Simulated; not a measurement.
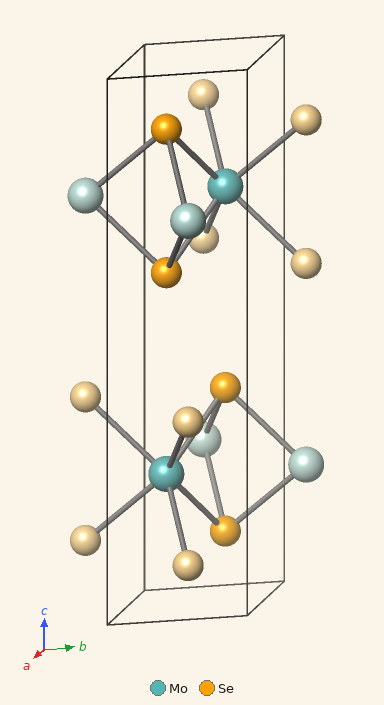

Drawn in the ball-and-stick manner and seen slightly off an axis. The conventional unit cell is outlined; an atom on or near a face, edge or corner is repeated at each equivalent position. The bonded neighbours beyond the faces are included, in fainter colours. Cell: a = 3.28 Å, b = 3.28 Å, c = 12.74 Å, α = 90.00°, β = 90.00°, γ = 120.00°.

The initial geometry was a structure listed in the Materials Project. Earlier steps of the study may have refined or changed the cell and positions. A calculation with the program used it as input.

> Summary of the structure:

Formula: MoSe2. It takes space group P6_3/mmc (No. 194) on a primitive hexagonal lattice. The structure type is 2H molybdenite (MoS₂) type. The cell has 6 atoms, namely 2 Mo, 4 Se. The coordination shell of Mo holds six Se in a trigonal prismatic arrangement at about 2.5 Å. Around each Se lie three Mo in a trigonal pyramidal arrangement at about 2.5 Å. Some metal-metal contacts may not be counted. The contacts within bonding distance build MoSe2 layers parallel to (001).

Level of theory and settings: DFT PBE+D3(BJ), scalar-relativistic, plane waves, PAW, a kinetic-energy cutoff of 420 eV, k-point mesh 12×12×2, Gaussian smearing of 0.02 eV, no spin polarisation.

> Is it conducting or gapped at this level?

A semiconductor at this level, with a gap of 0.75 eV, indirect.

> State the Bader charges by element.

Mo +0.96 e; Se -0.48 e.

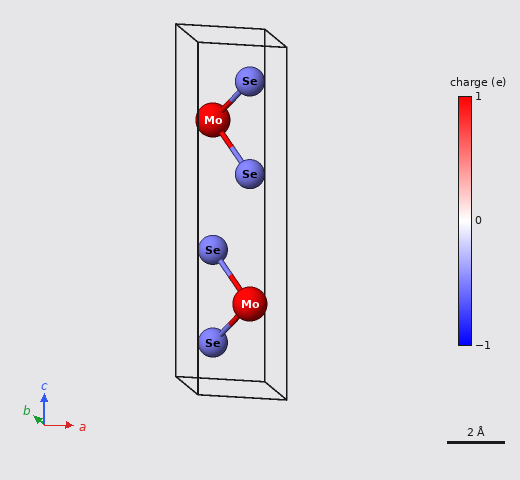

The atoms coloured by those charges. The run's cell of 6 atoms is drawn.

> Do the forces and the stress vanish for this geometry?

Yes. All forces vanish to within 0.01 eV/Å. The pressure is 0.0 GPa, close to zero.

The PBE+D3(BJ) single point behind this (6 atoms in its input) needed 2.4 min (wall time) on one thread of Intel Xeon at 2.7 GHz, with a peak memory of 0.76 GiB. Command: `dft run input.yaml --threads 1 --pin off --max-ram 2560MiB --backend cpu --events-out ev --progress --plain --runs-dir out`. The host was shared, and the program was a development build.
